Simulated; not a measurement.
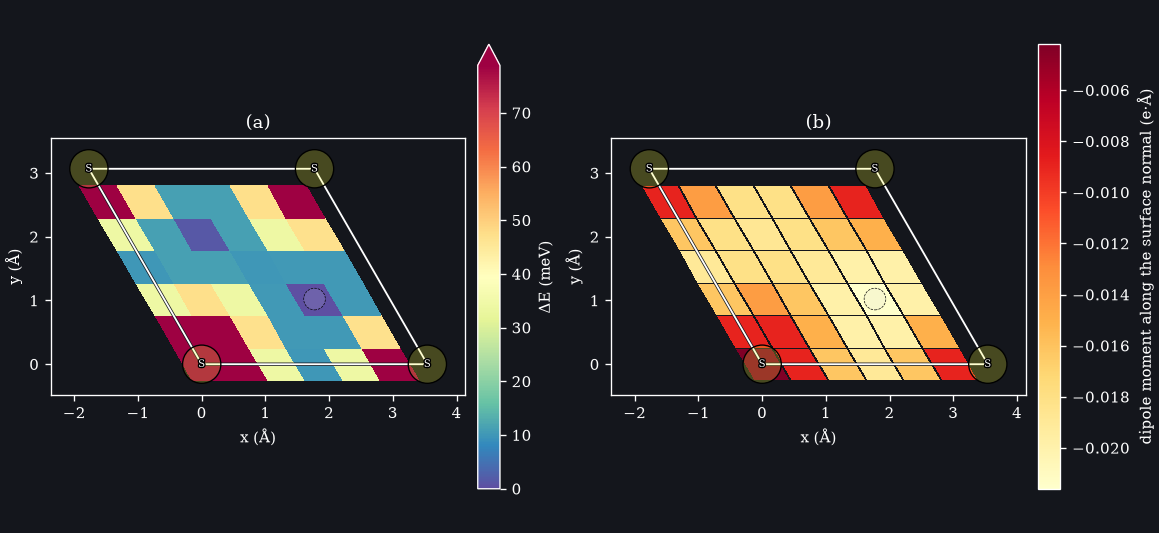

CO on a two-dimensional sheet of PtS₂ (1T type) (3 atoms of substrate and one adsorbate in a 1 × 1 cell). 
- CO (O end down) is moved over the surface cell at a fixed height above a rigid substrate; the origin of the map has the adsorbate above S3; the height is held at 2.90 Å.
- Places are given modulo a cell vector. The map is drawn in real space over the plane of the surface.
- Grid: 6 × 6 points; 10 points were computed and 26 follow by symmetry.
- Energies: meV, counted from the lowest grid point.
- With one adsorbate in each 1 × 1 cell, its nearest image is 3.5 Å away, so neighbouring adsorbates interact. At a fixed height the lowest place need not be the adsorption site.
- These are results of DFT PBE+D3(BJ), scalar-relativistic, plane waves, PAW, not measurements. Settings: cutoff 420 eV, k-mesh 9×9×1, gaussian smearing 0.05 eV, no spin polarisation.

Panel (a) is the energy and panel (b) the computed dipole moment along the surface normal on the same grid.

Drawn: one coloured cell a grid point, labelled circles for the atoms of the top layer and small ones for the second layer, the outline of one cell of the plane, one colour for all values above the top of the scale.

Q: How does the dipole moment along the surface normal vary over the map, and what is it at the lowest grid point?

A: It runs from −0.02 e·Å at a threefold hollow over a second-layer Pt atom, (4/6, 2/6) of the cell vectors to 0.00 e·Å at the top site over a surface S atom, (0/6, 0/6) of the cell vectors. At the lowest grid point, a threefold hollow over a second-layer Pt atom, (4/6, 2/6) of the cell vectors, it is −0.02 e·Å.

PAW datasets: the set soft_1.

Time and hardware: the run behind this (5 atoms in its input) needed 2.1 min (wall time) on one thread of Intel Xeon 6975P-C (Granite Rapids). The command was `dft run input.yaml --threads 1 --pin off --max-ram 3072MiB --backend cpu --events-out ev --progress --plain --runs-dir out`. The host was shared, and the program was a development build.
